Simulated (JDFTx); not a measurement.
# Geometry relaxation of BaF₂ (part 3 of 3)

The same run, continued: BaF₂ (6 atoms in the cell); Kohn-Sham DFT of a periodic cell, PBEsol, PseudoDojo-SR-PBEsol-0.4.1-standard, no spin polarisation (JDFTx 1.7.0 (patched build)); cutoff 1142.88 eV, 5×5×3 k-mesh, fermi-dirac of 0.05 eV. The structure derives from a Materials Project entry.

Geometry of the input (Å; fractional positions):
```
4.4554  0.0000  0.0000
-2.2277  3.8585  0.0000
0.0000  0.0000  6.2167
Ba 0.6667  0.3333  0.7500
Ba 0.3333  0.6667  0.2500
F  0.3333  0.6667  0.7500
F  0.6667  0.3333  0.2500
F  0.0000  0.0000  0.0000
F  0.0000  0.0000  0.5000
```

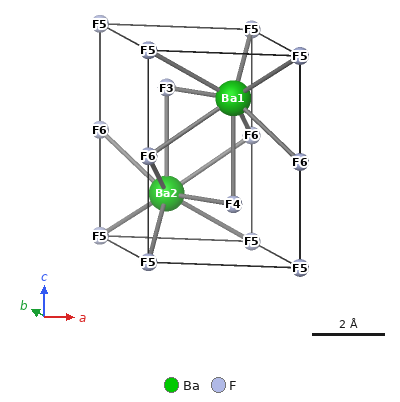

Fig. 1: The geometry at step 4 of the log (ball-and-stick view of the cell of the calculation, seen slightly off an axis; atoms are numbered from 1 in the order of the input).

The program's output, continued
```
-------- Electronic minimization -----------
Will mix electronic density at each iteration.
	FillingsUpdate:  mu: +0.300000000  nElectrons: 48.000000
	FillingsUpdate:  mu: +0.300000000  nElectrons: 48.000000
SCF: Cycle:  0   F: -147.858467030146983   dF: -5.306e-08   |Residual|: 1.917e-04   |deigs|: 7.551e-06
	FillingsUpdate:  mu: +0.300000000  nElectrons: 48.000000
SCF: Cycle:  1   F: -147.858467060227298   dF: -3.008e-08   |Residual|: 3.221e-05   |deigs|: 2.311e-05
	FillingsUpdate:  mu: +0.300000000  nElectrons: 48.000000
SCF: Cycle:  2   F: -147.858467061818061   dF: -1.591e-09   |Residual|: 2.065e-05   |deigs|: 5.111e-06
	FillingsUpdate:  mu: +0.300000000  nElectrons: 48.000000
SCF: Cycle:  3   F: -147.858467062121747   dF: -3.037e-10   |Residual|: 4.655e-06   |deigs|: 4.299e-06
	FillingsUpdate:  mu: +0.300000000  nElectrons: 48.000000
SCF: Cycle:  4   F: -147.858467062148861   dF: -2.711e-11   |Residual|: 4.325e-06   |deigs|: 1.941e-06
SCF: Converged (|Delta E|<1.000000e-09 for 2 iters).

Setting wave functions to eigenvectors of Hamiltonian
LatticeMinimize: 	Wolfe criterion not satisfied: alpha: 1  (E-E0)/|gdotd0|: 1.36923  gdotd/gdotd0: -3.44749 (taking cubic step)

-------- Electronic minimization -----------
Will mix electronic density at each iteration.
	FillingsUpdate:  mu: +0.300000000  nElectrons: 48.000000
	FillingsUpdate:  mu: +0.300000000  nElectrons: 48.000000
SCF: Cycle:  0   F: -147.858467073630038   dF: -3.331e-08   |Residual|: 1.616e-04   |deigs|: 1.462e-06
	FillingsUpdate:  mu: +0.300000000  nElectrons: 48.000000
SCF: Cycle:  1   F: -147.858467094927249   dF: -2.130e-08   |Residual|: 2.742e-05   |deigs|: 1.938e-05
	FillingsUpdate:  mu: +0.300000000  nElectrons: 48.000000
SCF: Cycle:  2   F: -147.858467096091715   dF: -1.164e-09   |Residual|: 1.820e-05   |deigs|: 3.911e-06
	FillingsUpdate:  mu: +0.300000000  nElectrons: 48.000000
SCF: Cycle:  3   F: -147.858467096315621   dF: -2.239e-10   |Residual|: 4.220e-06   |deigs|: 3.284e-06
	FillingsUpdate:  mu: +0.300000000  nElectrons: 48.000000
SCF: Cycle:  4   F: -147.858467096335914   dF: -2.029e-11   |Residual|: 4.169e-06   |deigs|: 1.788e-06
SCF: Converged (|Delta E|<1.000000e-09 for 2 iters).

Setting wave functions to eigenvectors of Hamiltonian
# Lattice vectors:
R =
[      8.26257     -4.13128            0  ]
[            0      7.15559            0  ]
[            0            0      11.3136  ]
unit cell volume = 668.901

# Strain tensor in Cartesian coordinates:
[   -0.0186354            0            0  ]
[            0   -0.0186354            0  ]
[            0            0   -0.0369589  ]

# Stress tensor in Cartesian coordinates [Eh/a0^3]:
[ -3.10808e-08            0            0  ]
[            0 -3.10808e-08            0  ]
[            0            0 -5.87754e-08  ]

# Ionic positions in cartesian coordinates:
ion Ba   4.131283666709067   2.385197737091425   8.485213158904370 1
ion Ba  -0.000000000000000   4.770395474215563   2.828404386301457 1
ion F  -0.000000000000000   4.770395474215563   8.485213158904370 1
ion F   4.131283666709067   2.385197737091425   2.828404386301457 1
ion F  -0.000000000000000  -0.000000000032712   0.000000000000001 1
ion F  -0.000000000000000  -0.000000000032712   5.656808772602914 1

# Forces in Cartesian coordinates:
force Ba   0.000000000000000   0.000000000000000   0.000000000000000 1
force Ba   0.000000000000000   0.000000000000000   0.000000000000000 1
force F  -0.000000000000000   0.000000000000000   0.000000000000000 1
force F   0.000000000000000   0.000000000000000   0.000000000000000 1
force F   0.000000000000000  -0.000000000000000   0.000000000000000 1
force F   0.000000000000000   0.000000000000000   0.000000000000000 1

# Energy components:
   Eewald =     -116.4667099222564559
       EH =       34.6369857734224240
     Eloc =     -112.0760753468081958
      Enl =       -3.5206043071262361
      Exc =      -35.1440729952326834
 Exc_core =        7.0529038368985768
       KE =       77.6591058647666301
-------------------------------------
     Etot =     -147.8584670963359144

LatticeMinimize: Iter:   6  F: -147.858467096335914  |grad|_K:  5.474e-06  alpha:  1.941e-01  linmin:  7.214e-01

#--- Lowdin population analysis ---
# oxidation-state Ba +1.771 +1.771
# oxidation-state F -0.770 -0.770 -0.766 -0.766

-------- Electronic minimization -----------
Will mix electronic density at each iteration.
	FillingsUpdate:  mu: +0.300000000  nElectrons: 48.000000
	FillingsUpdate:  mu: +0.300000000  nElectrons: 48.000000
SCF: Cycle:  0   F: -147.858467096136536   dF: -7.904e-11   |Residual|: 6.366e-07   |deigs|: 1.163e-06
	FillingsUpdate:  mu: +0.300000000  nElectrons: 48.000000
SCF: Cycle:  1   F: -147.858467096235472   dF: -9.894e-11   |Residual|: 2.929e-06   |deigs|: 1.110e-05
SCF: Converged (|Delta E|<1.000000e-09 for 2 iters).

Setting wave functions to eigenvectors of Hamiltonian
LatticeMinimize: 	Wolfe criterion not satisfied: alpha: 1  (E-E0)/|gdotd0|: 0.285909  gdotd/gdotd0: -0.000530946 (taking cubic step)

-------- Electronic minimization -----------
Will mix electronic density at each iteration.
	FillingsUpdate:  mu: +0.300000000  nElectrons: 48.000000
	FillingsUpdate:  mu: +0.300000000  nElectrons: 48.000000
SCF: Cycle:  0   F: -147.858467096241924   dF: -3.837e-11   |Residual|: 3.258e-06   |deigs|: 6.763e-06
	FillingsUpdate:  mu: +0.300000000  nElectrons: 48.000000
SCF: Cycle:  1   F: -147.858467096311074   dF: -6.915e-11   |Residual|: 6.684e-06   |deigs|: 3.620e-06
SCF: Converged (|Delta E|<1.000000e-09 for 2 iters).

Setting wave functions to eigenvectors of Hamiltonian
LatticeMinimize: 	Wolfe criterion not satisfied: alpha: 0.21211  (E-E0)/|gdotd0|: 0.0707086  gdotd/gdotd0: -1.94969 (taking cubic step)

-------- Electronic minimization -----------
Will mix electronic density at each iteration.
	FillingsUpdate:  mu: +0.300000000  nElectrons: 48.000000
	FillingsUpdate:  mu: +0.300000000  nElectrons: 48.000000
SCF: Cycle:  0   F: -147.858467096330429   dF: -9.408e-12   |Residual|: 3.553e-06   |deigs|: 1.197e-06
	FillingsUpdate:  mu: +0.300000000  nElectrons: 48.000000
SCF: Cycle:  1   F: -147.858467096331083   dF: -6.537e-13   |Residual|: 4.675e-06   |deigs|: 5.257e-06
SCF: Converged (|Delta E|<1.000000e-09 for 2 iters).

Setting wave functions to eigenvectors of Hamiltonian
LatticeMinimize: 	Wolfe criterion not satisfied: alpha: 0.0866603  (E-E0)/|gdotd0|: 0.0137534  gdotd/gdotd0: 1.22121 (taking cubic step)

-------- Electronic minimization -----------
Will mix electronic density at each iteration.
	FillingsUpdate:  mu: +0.300000000  nElectrons: 48.000000
	FillingsUpdate:  mu: +0.300000000  nElectrons: 48.000000
SCF: Cycle:  0   F: -147.858467096337165   dF: -7.617e-12   |Residual|: 3.115e-06   |deigs|: 2.739e-06
	FillingsUpdate:  mu: +0.300000000  nElectrons: 48.000000
SCF: Cycle:  1   F: -147.858467096329491   dF: +7.674e-12   |Residual|: 5.375e-06   |deigs|: 5.209e-06
	FillingsUpdate:  mu: +0.300000000  nElectrons: 48.000000
SCF: Cycle:  2   F: -147.858467096230555   dF: +9.894e-11   |Residual|: 1.203e-05   |deigs|: 2.920e-06
	FillingsUpdate:  mu: +0.300000000  nElectrons: 48.000000
SCF: Cycle:  3   F: -147.858467096347198   dF: -1.166e-10   |Residual|: 1.655e-06   |deigs|: 1.728e-06
	FillingsUpdate:  mu: +0.300000000  nElectrons: 48.000000
SCF: Cycle:  4   F: -147.858467096351205   dF: -4.007e-12   |Residual|: 1.291e-06   |deigs|: 6.438e-07
SCF: Converged (|Delta E|<1.000000e-09 for 2 iters).

Setting wave functions to eigenvectors of Hamiltonian
# Lattice vectors:
R =
[      8.26257     -4.13128            0  ]
[            0      7.15559            0  ]
[            0            0      11.3136  ]
unit cell volume = 668.902

# Strain tensor in Cartesian coordinates:
[   -0.0186354            0            0  ]
[            0   -0.0186354            0  ]
[            0            0   -0.0369588  ]

# Stress tensor in Cartesian coordinates [Eh/a0^3]:
[   2.9713e-08            0            0  ]
[            0   2.9713e-08            0  ]
[            0            0 -1.18952e-10  ]

# Ionic positions in cartesian coordinates:
ion Ba   4.131283823418519   2.385197827567669   8.485213885231085 1
ion Ba  -0.000000000000001   4.770395655168051   2.828404628410361 1
ion F  -0.000000000000001   4.770395655168051   8.485213885231085 1
ion F   4.131283823418519   2.385197827567669   2.828404628410361 1
ion F  -0.000000000000000  -0.000000000032712   0.000000000000001 1
ion F  -0.000000000000000  -0.000000000032712   5.656809256820723 1

# Forces in Cartesian coordinates:
force Ba   0.000000000000000  -0.000000000000000  -0.000000000000000 1
force Ba  -0.000000000000000  -0.000000000000000  -0.000000000000000 1
force F  -0.000000000000000  -0.000000000000000  -0.000000000000000 1
force F  -0.000000000000000  -0.000000000000000   0.000000000000000 1
force F  -0.000000000000000  -0.000000000000000  -0.000000000000000 1
force F   0.000000000000000   0.000000000000000   0.000000000000000 1

# Energy components:
   Eewald =     -116.4667033968692351
       EH =       34.6370400745760065
     Eloc =     -112.0761684761913415
      Enl =       -3.5206246280284779
      Exc =      -35.1440837452226802
 Exc_core =        7.0529038369002617
       KE =       77.6591692384842389
-------------------------------------
     Etot =     -147.8584670963512053

LatticeMinimize: Iter:   7  F: -147.858467096351205  |grad|_K:  3.134e-06  alpha:  1.407e-02  linmin:  5.286e-01
LatticeMinimize: Converged (|Delta F|<1.000000e-06 for 2 iters).

#--- Lowdin population analysis ---
# oxidation-state Ba +1.771 +1.771
# oxidation-state F -0.770 -0.770 -0.766 -0.766

Dumping 'run.eigStats' ...
	eMin: -0.667527 at state 0 ( [ +0.000000 +0.000000 +0.000000 ] spin 0 )
	HOMO: +0.220965 at state 0 ( [ +0.000000 +0.000000 +0.000000 ] spin 0 )
	mu  : +0.300000
	LUMO: +0.446143 at state 8 ( [ +0.200000 +0.400000 +0.000000 ] spin 0 )
	eMax: +0.617328 at state 5 ( [ +0.000000 +0.400000 +0.333333 ] spin 0 )
	HOMO-LUMO gap: +0.225178
	Optical gap  : +0.228506 at state 0 ( [ +0.000000 +0.000000 +0.000000 ] spin 0 )
Done!
```

Trajectory as extended XYZ (Å, eV, eV/Å), 8 frames, from step=0 to step=7
```
6
Lattice="4.4554 0.0000 0.0000 -2.2277 3.8585 0.0000 0.0000 0.0000 6.2167" Properties=species:S:1:pos:R:3:forces:R:3 step=0 energy=-4023.33482
Ba    2.2277    1.2862    4.6625    0.0000   0.0000   0.0000
Ba    0.0000    2.5723    1.5542    0.0000   0.0000   0.0000
F     0.0000    2.5723    4.6625    0.0000   0.0000   0.0000
F     2.2277    1.2862    1.5542    0.0000   0.0000   0.0000
F     0.0000    0.0000    0.0000    0.0000   0.0000   0.0000
F     0.0000    0.0000    3.1083    0.0000   0.0000   0.0000
6
Lattice="4.4364 0.0000 0.0000 -2.2182 3.8420 0.0000 0.0000 0.0000 6.2000" Properties=species:S:1:pos:R:3:forces:R:3 step=1 energy=-4023.36405
Ba    2.2182    1.2807    4.6500    0.0000   0.0000   0.0000
Ba    0.0000    2.5614    1.5500    0.0000   0.0000   0.0000
F     0.0000    2.5614    4.6500    0.0000   0.0000   0.0000
F     2.2182    1.2807    1.5500    0.0000   0.0000   0.0000
F     0.0000    0.0000    0.0000    0.0000   0.0000   0.0000
F     0.0000    0.0000    3.1000    0.0000   0.0000   0.0000
6
Lattice="4.3458 0.0000 0.0000 -2.1729 3.7636 0.0000 0.0000 0.0000 6.1142" Properties=species:S:1:pos:R:3:forces:R:3 step=2 energy=-4023.42628
Ba    2.1729    1.2545    4.5857    0.0000   0.0000   0.0000
Ba    0.0000    2.5091    1.5286    0.0000   0.0000   0.0000
F     0.0000    2.5091    4.5857    0.0000   0.0000   0.0000
F     2.1729    1.2545    1.5286    0.0000   0.0000   0.0000
F     0.0000    0.0000    0.0000    0.0000   0.0000   0.0000
F     0.0000    0.0000    3.0571    0.0000   0.0000   0.0000
6
Lattice="4.3578 0.0000 0.0000 -2.1789 3.7739 0.0000 0.0000 0.0000 6.0926" Properties=species:S:1:pos:R:3:forces:R:3 step=3 energy=-4023.42926
Ba    2.1789    1.2580    4.5694    0.0000   0.0000   0.0000
Ba    0.0000    2.5160    1.5231    0.0000   0.0000   0.0000
F     0.0000    2.5160    4.5694    0.0000   0.0000   0.0000
F     2.1789    1.2580    1.5231    0.0000   0.0000   0.0000
F     0.0000    0.0000    0.0000    0.0000   0.0000   0.0000
F     0.0000    0.0000    3.0463    0.0000   0.0000   0.0000
6
Lattice="4.3608 0.0000 0.0000 -2.1804 3.7766 0.0000 0.0000 0.0000 6.0659" Properties=species:S:1:pos:R:3:forces:R:3 step=4 energy=-4023.43123
Ba    2.1804    1.2589    4.5494    0.0000   0.0000   0.0000
Ba    0.0000    2.5177    1.5165    0.0000   0.0000   0.0000
F     0.0000    2.5177    4.5494    0.0000   0.0000   0.0000
F     2.1804    1.2589    1.5165    0.0000   0.0000   0.0000
F     0.0000    0.0000    0.0000    0.0000   0.0000   0.0000
F     0.0000    0.0000    3.0330    0.0000   0.0000   0.0000
6
Lattice="4.3724 0.0000 0.0000 -2.1862 3.7866 0.0000 0.0000 0.0000 5.9870" Properties=species:S:1:pos:R:3:forces:R:3 step=5 energy=-4023.43386
Ba    2.1862    1.2622    4.4902    0.0000   0.0000   0.0000
Ba    0.0000    2.5244    1.4967    0.0000   0.0000   0.0000
F     0.0000    2.5244    4.4902    0.0000   0.0000   0.0000
F     2.1862    1.2622    1.4967    0.0000   0.0000   0.0000
F     0.0000    0.0000    0.0000    0.0000   0.0000   0.0000
F     0.0000    0.0000    2.9935    0.0000   0.0000   0.0000
6
Lattice="4.3724 0.0000 0.0000 -2.1862 3.7866 0.0000 0.0000 0.0000 5.9869" Properties=species:S:1:pos:R:3:forces:R:3 step=6 energy=-4023.43386
Ba    2.1862    1.2622    4.4902    0.0000   0.0000   0.0000
Ba    0.0000    2.5244    1.4967    0.0000   0.0000   0.0000
F     0.0000    2.5244    4.4902    0.0000   0.0000   0.0000
F     2.1862    1.2622    1.4967    0.0000   0.0000   0.0000
F     0.0000    0.0000    0.0000    0.0000   0.0000   0.0000
F     0.0000    0.0000    2.9935    0.0000   0.0000   0.0000
6
Lattice="4.3724 0.0000 0.0000 -2.1862 3.7866 0.0000 0.0000 0.0000 5.9869" Properties=species:S:1:pos:R:3:forces:R:3 step=7 energy=-4023.43386
Ba    2.1862    1.2622    4.4902    0.0000   0.0000   0.0000
Ba    0.0000    2.5244    1.4967    0.0000   0.0000   0.0000
F     0.0000    2.5244    4.4902    0.0000   0.0000   0.0000
F     2.1862    1.2622    1.4967    0.0000   0.0000   0.0000
F     0.0000    0.0000    0.0000    0.0000   0.0000   0.0000
F     0.0000    0.0000    2.9935    0.0000   0.0000   0.0000
```

Results in brief

| quantity | value |
| --- | --- |
| outcome | converged |
| space group (tolerance 0.01 Å) | P6₃/mmc (194) |
| electrons treated | 48 |
| free energy | −4023.4339 eV |
| gap on the k-point mesh | 6.13 eV |
| pressure | 0.00 GPa |
| final volume | 99.12 Å³ |
| largest force (length of the vector) at the end | under 0.001 eV/Å |
| final cell | a = 4.372 Å, b = 4.372 Å, c = 5.987 Å, α = 90.00°, β = 90.00°, γ = 120.00° |
| hardware | 2 threads of Arm Neoverse V2, 24 GiB of memory available, shared host |
| wall time | 6.8 min (CPU time 13 min) |
| peak memory | 0.25 GiB |

Points of doubt noted for this run: coarse mesh.
